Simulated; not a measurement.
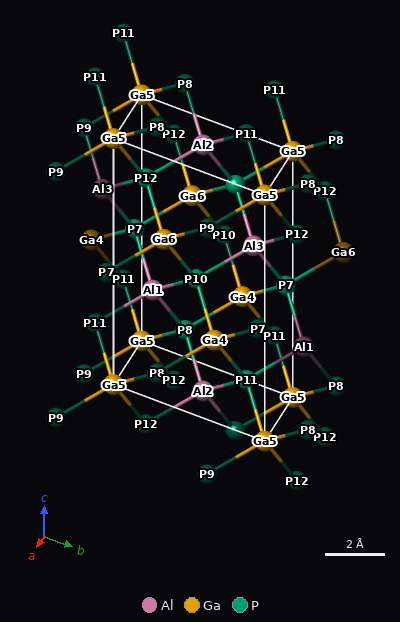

**Figure 1.** The structure as given in the input (ball-and-stick view of the cell of the calculation, seen slightly off an axis; neighbours outside the cell are drawn fainter; atoms are numbered from 1 in the order of the input). Near neighbours in the crystal (not all of them lie inside the picture): Al has 4 P at 2.38 Å; Ga has 4 P at 2.39 Å; P has 2 Al at 2.38 Å and 2 Ga at 2.39 Å.

**AlGaP₂: geometry relaxation**

System: AlGaP₂ (P-4m2, 12 atoms in the cell).
Method: DFT PBE, scalar-relativistic, plane waves, PAW, no spin polarisation.

The structure derives from a Materials Project entry. It belongs to a series of runs on one base structure; here: 0 of 3 Al sites taken by Fe, cell and atoms relaxed. Figures and captions count atoms from 1; the log counts them from 0 in places.

### Input file
```yaml
crystal:
  lattice:
    - [0.0, 0.0, 5.5019999322]
    - [-3.896075141, -3.896075141, 0.0]
    - [7.7921502821, -3.896075141, 0.0]
  atoms:
    - { symbol: Al, position: [0.5, 0.1666666667, 0.3333333333] }
    - { symbol: Al, position: [0.5, 0.5, 0.0] }
    - { symbol: Al, position: [0.5, 0.8333333333, 0.6666666667] }
    - { symbol: Ga, position: [0.0, 0.6666666667, 0.3333333333] }
    - { symbol: Ga, position: [0.0, 1.0, 0.0] }
    - { symbol: Ga, position: [0.0, 0.3333333333, 0.6666666667] }
    - { symbol: P, position: [0.2511565562, 0.0, 0.5] }
    - { symbol: P, position: [0.2511565562, 0.3333333333, 0.1666666667] }
    - { symbol: P, position: [0.2511565562, 0.6666666667, 0.8333333333] }
    - { symbol: P, position: [0.7488434438, 0.5, 0.5] }
    - { symbol: P, position: [0.7488434438, 0.8333333333, 0.1666666667] }
    - { symbol: P, position: [0.7488434438, 0.1666666667, 0.8333333333] }
basis:
  ecutwfc: 420
kpoints:
  mp_grid: { grid: [8, 8, 8] }
hamiltonian:
  xc: pbe
scf:
  occupations: { method: gaussian, width: 0.1 }
output:
  forces: true
  stress: true
  eigenvalues: true
relax:
  adjacent_minimum: "off"
  f_tol: 0.015
  max_steps: 60
  cell: { stress_tol: 0.15 }
```

Command:
```bash
dft run input.yaml --threads 2 --pin off --max-ram 5120MiB --backend cpu --events-out ev --progress --plain --runs-dir out
```

### What the program printed
```
Engine: dft, x86_64-unknown-linux-gnu
Pseudopotentials: kind: paw
Pseudopotential: Al, paw, valence charge 3, recommended cutoff 420 eV (normal), Al.paw
Pseudopotential: Ga, paw, valence charge 13, recommended cutoff 420 eV (normal), Ga.paw
Pseudopotential: P, paw, valence charge 5, recommended cutoff 420 eV (normal), P.paw
Functional definition: PBE
  parameter kappa = 0.804
  parameter beta = 0.06672455060314922
  exchange = pbe_x(kappa = kappa, mu = beta*pi^2/3)
  correlation = pbe_c(beta = beta)
Crystal: 12 atoms, lattice volume = 250.551 Å³
Basis set: ecut = 420 eV, 4893 PW (Γ), exchange–correlation on 80×80×120 points (8 copies of the dense FFT grid, shifted against one another)
Bands: 51, of which v1, the nominal top of the filled ones, is band 39 counted from 1 (38 counted from 0)
Symmetry: 12 space group operations
Space group: P-4m2 (ITA 115), of the structure as read, at distance tolerance 6.3e-5 Å
k-points: 105 of 512 (time reversal used)
Non-local potential: Al, projectors of the file, l = 0: 2, l = 1: 2, l = 2: 1
Non-local potential: Ga, projectors of the file, l = 0: 2, l = 1: 2, l = 2: 3, l = 3: 1
Non-local potential: P, projectors of the file, l = 0: 2, l = 1: 2, l = 2: 2
PAW form: soft (Blöchl's): semilocal exchange-correlation on the pseudo side does not see the compensation charge
PAW one-centre angular grid: Al, 110 points (default); XC on 64 Gauss nodes
PAW one-centre angular grid: Ga, 590 points (default); XC on 64 Gauss nodes
PAW one-centre angular grid: P, 110 points (default); XC on 64 Gauss nodes
Initial density: superposition of atomic densities (neutral atoms: chi_scale 0, normalization atom), corrected by the library's trained network
Initial wavefunctions: pseudopotential atomic-orbital guess
Functional: x = pbe(κ = 0.804, μ = 0.2195149727645171), c = pbe(β = 0.06672455060314922)
SCF iter   1: F=—  HF=-17501.981628 eV  |F-HF|=—  |Δ(HF+E_count)|=         —  Δρ=1.44e-3  dr2=8.86e-3  ethr=1.77e-3  ⟨swp⟩=9.8  Hψ=27188  notcnv=0
preconditioner: auto → Resta (q_TF=auto, 2.246 Å⁻¹)  ε∞=3.9  [insulator: Δε(μ)=1.617 eV  Ē_g=12.139 eV  σ=0.100 eV  W_gap=1.00  n_scr=42 (ndim 8)  ℏωp=20.7 eV  f_vac=0.000  D(μ)=0.00/eV (n_scr^D=0)  ε∞_Penn≈3.9]
SCF iter   2: F=—  HF=-17501.976342 eV  |F-HF|=—  |Δ(HF+E_count)|=   5.29e-3  Δρ=9.68e-4  dr2=2.51e-3  ethr=1.14e-5  ⟨swp⟩=2.7  Hψ=10614  notcnv=0  defer=21
SCF iter   3: F=—  HF=-17501.976096 eV  |F-HF|=—  |Δ(HF+E_count)|=   2.45e-4  Δρ=3.65e-4  dr2=4.98e-4  ethr=3.22e-6  ⟨swp⟩=2.0  Hψ=8499  notcnv=0  defer=21
SCF iter   4: F=—  HF=-17501.976170 eV  |F-HF|=—  |Δ(HF+E_count)|=   7.32e-5  Δρ=1.39e-4  dr2=7.45e-5  ethr=6.39e-7  ⟨swp⟩=2.0  Hψ=8813  notcnv=0  defer=21
SCF iter   5: F=—  HF=-17501.976211 eV  |F-HF|=—  |Δ(HF+E_count)|=   4.10e-5  Δρ=4.82e-5  dr2=7.50e-6  ethr=9.56e-8  ⟨swp⟩=2.3  Hψ=7877  notcnv=0  defer=21
SCF iter   6: F=—  HF=-17501.976223 eV  |F-HF|=—  |Δ(HF+E_count)|=   1.23e-5  Δρ=1.15e-5  dr2=4.39e-7  ethr=9.62e-9  ⟨swp⟩=2.0  Hψ=7340  notcnv=0  defer=21
SCF iter   7: F=-17501.976224 eV  HF=-17501.976224 eV  |F-HF|=1.23e-8  |Δ(HF+E_count)|=   6.37e-7  Δρ=1.95e-6  dr2=6.87e-9  ethr=1.28e-10  ⟨swp⟩=12.3  Hψ=27956  notcnv=0
SCF 1 converged in 7 iterations: F = -17501.976224 eV  dr2 = 6.87e-9
  greatest PAW one-centre occupation: 0.994 electrons in one spin orbital (limit 2), on the Ga atom at site 5 (counted from 0), in its partial waves of l = 2
relax step   1: F+E_penalty+E_count = -17501.97622353 eV  Δ(F+E_penalty+E_count) = +0.000e0 eV  max|allowed force component| = 1.402e-3 eV/Å  Δτ_max = 0.0000 Å  P = +0.027 GPa  Ω = 250.551 Å³  (7 SCF iters, dr2 threshold 1.00e-7 eV, accepted)
Initial density: handed on by an earlier stage of this run
Initial wavefunctions: pseudopotential atomic-orbital guess (no wavefunctions were taken with the density)
iter 1 solved again at ethr=9.96e-7 eV; its pass at ethr=3.10e-3 eV (dr2=7.77e-4 eV) is discarded
SCF iter   1: F=—  HF=-17501.976235 eV  |F-HF|=—  |Δ(HF+E_count)|=         —  Δρ=2.50e-6  dr2=1.86e-8  ethr=9.96e-7  ⟨swp⟩=3.3  Hψ=38859  notcnv=0
eigensolver tolerance schedule: the retry pair's looser diagonalisation over-reported the residual by 41796.93 of it (diagonalisation noise at an unbounded share of the residual, at the tolerance the schedule requests for it); recorded, not acted on — ethr = c·dr2/N_el stays at c = 1.0e-1
preconditioner: auto → Resta (q_TF=auto, 2.246 Å⁻¹)  ε∞=3.9  [insulator: Δε(μ)=1.633 eV  Ē_g=12.144 eV  σ=0.100 eV  W_gap=1.00  n_scr=42 (ndim 8)  ℏωp=20.7 eV  f_vac=0.000  D(μ)=0.00/eV (n_scr^D=0)  ε∞_Penn≈3.9]
SCF iter   2: F=—  HF=-17501.976224 eV  |F-HF|=—  |Δ(HF+E_count)|=   1.19e-5  Δρ=1.76e-6  dr2=9.04e-9  ethr=2.38e-11  ⟨swp⟩=4.0  Hψ=15348  notcnv=0
SCF iter   3: F=—  HF=-17501.976224 eV  |F-HF|=—  |Δ(HF+E_count)|=  9.90e-10  Δρ=1.09e-6  dr2=3.33e-9  ethr=1.16e-11  ⟨swp⟩=2.4  Hψ=9370  notcnv=0
SCF iter   4: F=-17501.976224 eV  HF=-17501.976224 eV  |F-HF|=2.18e-11  |Δ(HF+E_count)|=   3.67e-9  Δρ=4.18e-7  dr2=3.48e-10  ethr=1.38e-12  ⟨swp⟩=6.9  Hψ=24533  notcnv=0
SCF 2 converged in 4 iterations: F = -17501.976224 eV  dr2 = 3.48e-10
relax step   2: F+E_penalty+E_count = -17501.97622354 eV  Δ(F+E_penalty+E_count) = -3.583e-9 eV  max|allowed force component| = 1.396e-3 eV/Å  Δτ_max = 0.0000 Å  P = +0.027 GPa  Ω = 250.551 Å³  stress off target by 4.41e-2 GPa  SCF on the basis re-selected at this cell (its energy is not comparable with the rows above)  (4 SCF iters)
```

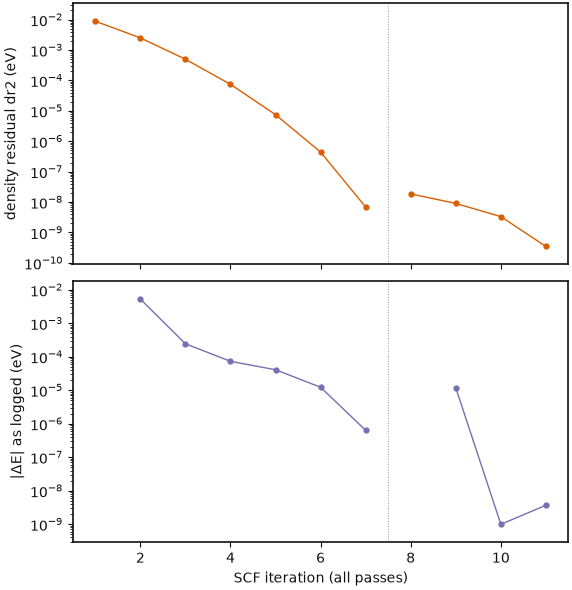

**Figure 2.** Convergence of the self-consistent field: density residual dr2 and size of the energy change against the SCF iteration. The dotted lines part the SCF passes of the relaxation: geometry steps, rejected trials and re-solves on a re-selected basis. The passes take 7 and 4 iterations.

```
basis re-selected at this cell: Δ(F+E_penalty+E_count) = -3.583e-9 eV, ΔP = +0.000 GPa vs the last step (what re-selecting the basis moved, of the pressure what is left beyond the Pulay correction that the steps carried, after the strain that the cell walked since its last selection, with what the two solves' SCF thresholds leave and, on support functions, any second-order correction that the steps lacked; it is no measure of the basis error at this ecutwfc). This SCF's stress stands 4.41e-2 GPa from its target on what of the cell is left free (relax.cell.stress_tol is 1.50e-1 GPa) and its largest allowed force component is 1.40e-3 eV/Å (relax.f_tol is 1.50e-2 eV/Å): within both
SCF converged after 4 iterations
Free energy (F): -17501.976224 eV
Harris-Foulkes:  -17501.976224 eV  (|F-HF|=2.18e-11)
Internal energy: -17501.976224 eV  (E = F + TS)
E sigma→0 (E₀):  -17501.976224 eV
Fermi energy:    6.558648 eV
--- Per-component energies (eV) ---
  E_band       = -204.382045
  E_kinetic    = 835.382016
  E_local      = -7797.852794  (includes V_loc(G=0)·N_el)
  E_nonlocal   = 1510.320797
  E_hartree    = 3582.399017
  E_xc         = -694.496224
  E_vxc        = -624.041162  (∫ρ·V_xc dr)
  E_paw        = -10786.789212  (= ΣΔE_a)
  E_vpaw       = -1292.987528  (= ΣTr[D̂ρ^β])
  E_aug_tail   = -0.000296  (compensation charges beyond the density's cutoff)
  E_ewald      = -4150.939527
  E_smearing   = -0.000000  (= −TS)
  E_closure    = -0.000000  (closes the sum)
  Σ components = -17501.976224   (vs F -17501.976224, Δ=0.00e0)
--- Forces (eV/Å), atoms counted from 1 ---
  atom   1  Al     0.00000000    -0.00000000     0.00000000
  atom   2  Al     0.00000000    -0.00000000    -0.00000000
  atom   3  Al     0.00000000    -0.00000000     0.00000000
  atom   4  Ga     0.00000000    -0.00000000     0.00000000
  atom   5  Ga     0.00000000    -0.00000000     0.00000000
  atom   6  Ga     0.00000000    -0.00000000     0.00000000
  atom   7  P     -0.00000000     0.00000000     0.00139640
  atom   8  P     -0.00000000     0.00000000     0.00139640
  atom   9  P     -0.00000000     0.00000000     0.00139640
  atom  10  P     -0.00000000     0.00000000    -0.00139640
  atom  11  P     -0.00000000     0.00000000    -0.00139640
  atom  12  P     -0.00000000     0.00000000    -0.00139640
  max |Σ_I F_I| component: 1.57e-16 eV/Å
--- Stress (GPa, compression-positive) ---
        0.018796       0.000032      -0.000000
        0.000032       0.018796      -0.000000
       -0.000000       0.000000       0.044063
  P = ⅓ Tr σ = 0.0272 GPa (0.272 kbar)
--- Band table (eV; the first three rows and the last of 105) ---
  k-point 0: bands = ["-8.5922", "-8.5658", "-8.5658", "-8.5541", "-8.5541", "-8.5123", "-8.5123", "-8.4986", "-8.4986", "-8.4677", "-8.4613", "-8.4613", "-8.4508", "-8.4508", "-8.4412", "-6.0704", "-4.5020", "-4.5020", "-3.5225", "-3.4784", "-3.4784", "-0.1616", "-0.0973", "-0.0973", "1.4176", "1.4176", "2.7221", "2.7221", "2.8971", "2.8971", "3.4282", "3.4282", "3.8440", "3.8440", "3.8462", "3.8462", "5.6970", "5.7421", "5.7421", "7.4808", "7.5519", "7.7350", "7.7350", "8.4404", "8.6629", "8.6629", "9.1446", "9.1446", "9.8623", "9.8623", "9.9530"]
  k-point 1: bands = ["-8.5912", "-8.5672", "-8.5653", "-8.5589", "-8.5483", "-8.5135", "-8.5125", "-8.5047", "-8.4924", "-8.4673", "-8.4644", "-8.4578", "-8.4532", "-8.4487", "-8.4416", "-6.0434", "-4.8344", "-4.1637", "-3.5185", "-3.4942", "-3.4666", "-0.2431", "-0.1473", "0.0051", "0.9520", "1.9616", "2.5637", "2.7891", "2.9450", "3.0563", "3.3561", "3.3710", "3.6700", "3.6718", "4.0613", "4.0648", "5.5241", "5.6332", "5.6715", "7.5533", "7.6055", "7.7362", "7.9692", "8.2478", "8.4774", "8.6123", "9.1005", "9.2315", "9.8328", "9.8711", "10.0567"]
  k-point 2: bands = ["-8.5884", "-8.5699", "-8.5652", "-8.5624", "-8.5418", "-8.5168", "-8.5131", "-8.5095", "-8.4871", "-8.4669", "-8.4660", "-8.4561", "-8.4540", "-8.4472", "-8.4428", "-5.9626", "-5.1425", "-3.8507", "-3.5097", "-3.5076", "-3.4621", "-0.4224", "-0.1071", "0.0565", "0.6083", "2.4779", "2.5796", "2.7506", "3.1697", "3.1809", "3.2265", "3.2335", "3.5431", "3.5455", "4.3165", "4.3217", "5.0292", "5.4543", "5.4803", "7.4300", "7.8758", "7.9245", "7.9611", "8.1688", "8.2484", "8.7657", "9.0425", "9.5015", "9.6564", "10.2227", "10.3464"]
  k-point 104: bands = ["-8.5760", "-8.5760", "-8.5740", "-8.5458", "-8.5458", "-8.5423", "-8.5108", "-8.5108", "-8.5099", "-8.4547", "-8.4535", "-8.4530", "-8.4530", "-8.4513", "-8.4513", "-4.5408", "-4.4396", "-4.4396", "-4.2768", "-4.1747", "-4.1747", "-0.2603", "-0.2603", "0.3051", "0.3051", "0.6208", "1.2731", "2.7048", "2.7839", "4.2633", "4.2633", "4.3130", "4.3130", "4.7170", "4.7954", "4.7954", "4.8142", "4.8560", "4.8560", "7.9538", "7.9538", "8.8495", "8.8495", "8.9131", "9.4093", "10.2507", "10.2507", "10.5586", "10.5586", "10.5944", "10.5944"]
--- Relaxed structure (1 steps of the walk, 1 accepted, 1 SCFs on fresh bases) ---
  F+E_penalty+E_count = -17501.97622354 eV   max|allowed force component| = 1.396e-3 eV/Å   (the final SCF, on the basis selected at the relaxed cell)
  cell:  # Å, volume = 250.5512 Å³
    - [0.0, 0.0, 5.5019999322]
    - [-3.896075140983333, -3.8960751410166665, 0.0]
    - [7.792150282066666, -3.8960751410166665, 0.0]
  atoms:
    - { symbol: Al, position: [0.5, 0.16666666666666674, 0.33333333333333337] }
    - { symbol: Al, position: [0.5, 0.5000000000000001, 2.7755575615628914e-17] }
    - { symbol: Al, position: [0.5, 0.8333333333333337, 0.6666666666666667] }
    - { symbol: Ga, position: [0.0, 0.6666666666666669, 0.33333333333333337] }
    - { symbol: Ga, position: [0.0, 1.0000000000000002, 5.551115123125783e-17] }
    - { symbol: Ga, position: [0.0, 0.3333333333333335, 0.6666666666666667] }
    - { symbol: P, position: [0.2511565562, 5.551115123125783e-17, 0.5] }
    - { symbol: P, position: [0.2511565562, 0.3333333333333334, 0.16666666666666669] }
    - { symbol: P, position: [0.2511565562, 0.666666666666667, 0.8333333333333335] }
    - { symbol: P, position: [0.7488434438, 0.5000000000000001, 0.5000000000000001] }
    - { symbol: P, position: [0.7488434438, 0.8333333333333335, 0.16666666666666674] }
    - { symbol: P, position: [0.7488434438, 0.16666666666666685, 0.8333333333333334] }
```

### Trajectory as extended XYZ (Å, eV, eV/Å), 2 frames, from step=1 to step=2
```
12
Lattice="0.0000 0.0000 5.5020 -3.8961 -3.8961 0.0000 7.7922 -3.8961 0.0000" Properties=species:S:1:pos:R:3:forces:R:3 step=1 energy=-17501.97622 pressure_GPa=0.03
Al    1.9480   -1.9480    2.7510    0.0000   0.0000   0.0000
Al   -1.9480   -1.9480    2.7510    0.0000   0.0000   0.0000
Al    1.9480   -5.8441    2.7510    0.0000   0.0000   0.0000
Ga    0.0000   -3.8961    0.0000    0.0000   0.0000   0.0000
Ga   -3.8961   -3.8961    0.0000    0.0000   0.0000   0.0000
Ga    3.8961   -3.8961    0.0000    0.0000   0.0000   0.0000
P     3.8961   -1.9480    1.3819    0.0000   0.0000   0.0014
P     0.0000   -1.9480    1.3819    0.0000   0.0000   0.0014
P     3.8961   -5.8441    1.3819    0.0000   0.0000   0.0014
P     1.9480   -3.8961    4.1201    0.0000   0.0000  -0.0014
P    -1.9480   -3.8961    4.1201    0.0000   0.0000  -0.0014
P     5.8441   -3.8961    4.1201    0.0000   0.0000  -0.0014
12
Lattice="0.0000 0.0000 5.5020 -3.8961 -3.8961 0.0000 7.7922 -3.8961 0.0000" Properties=species:S:1:pos:R:3:forces:R:3 step=2 energy=-17501.97622 pressure_GPa=0.03
Al    1.9480   -1.9480    2.7510    0.0000   0.0000   0.0000
Al   -1.9480   -1.9480    2.7510    0.0000   0.0000   0.0000
Al    1.9480   -5.8441    2.7510    0.0000   0.0000   0.0000
Ga    0.0000   -3.8961    0.0000    0.0000   0.0000   0.0000
Ga   -3.8961   -3.8961    0.0000    0.0000   0.0000   0.0000
Ga    3.8961   -3.8961    0.0000    0.0000   0.0000   0.0000
P     3.8961   -1.9480    1.3819    0.0000   0.0000   0.0014
P     0.0000   -1.9480    1.3819    0.0000   0.0000   0.0014
P     3.8961   -5.8441    1.3819    0.0000   0.0000   0.0014
P     1.9480   -3.8961    4.1201    0.0000   0.0000  -0.0014
P    -1.9480   -3.8961    4.1201    0.0000   0.0000  -0.0014
P     5.8441   -3.8961    4.1201    0.0000   0.0000  -0.0014
```

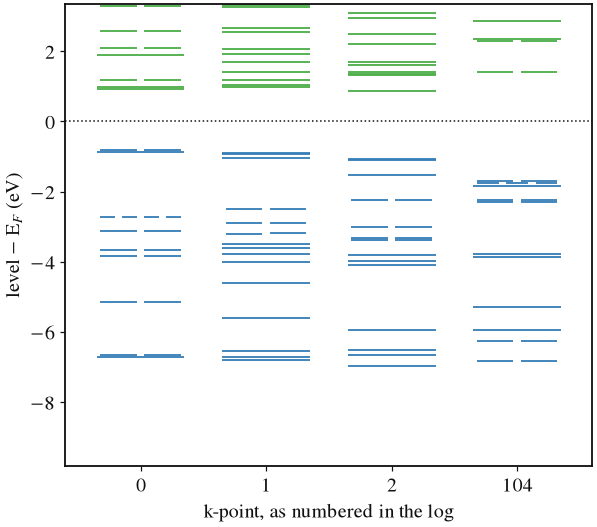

**Figure 3.** Kohn–Sham levels near the Fermi level (dotted) at the few k-points that the log prints; levels within 0.02 eV of each other stand side by side. Among these points the highest filled and lowest empty levels are 1.69 eV apart; the gap on the full mesh, 1.63 eV, has an edge at a point that isn't printed.

### Key numbers

```tsv
quantity	value
outcome	converged
space group (tolerance 0.01 Å)	P-4m2 (115)
electrons treated	78
free energy	−17501.9762 eV
Fermi energy	6.559 eV
gap on the k-point mesh	1.63 eV
pressure	0.03 GPa
final volume	250.55 Å³
largest force (length of the vector) at the end	0.001 eV/Å
final cell	a = 5.502 Å, b = 5.510 Å, c = 8.712 Å, α = 108.43°, β = 90.00°, γ = 90.00°
hardware	2 threads of Intel Xeon @ 2.50GHz (Skylake/Cascade Lake), 64 GiB of memory available, shared host
wall time	2 min (CPU time 3.9 min)
peak memory	1.2 GiB
```
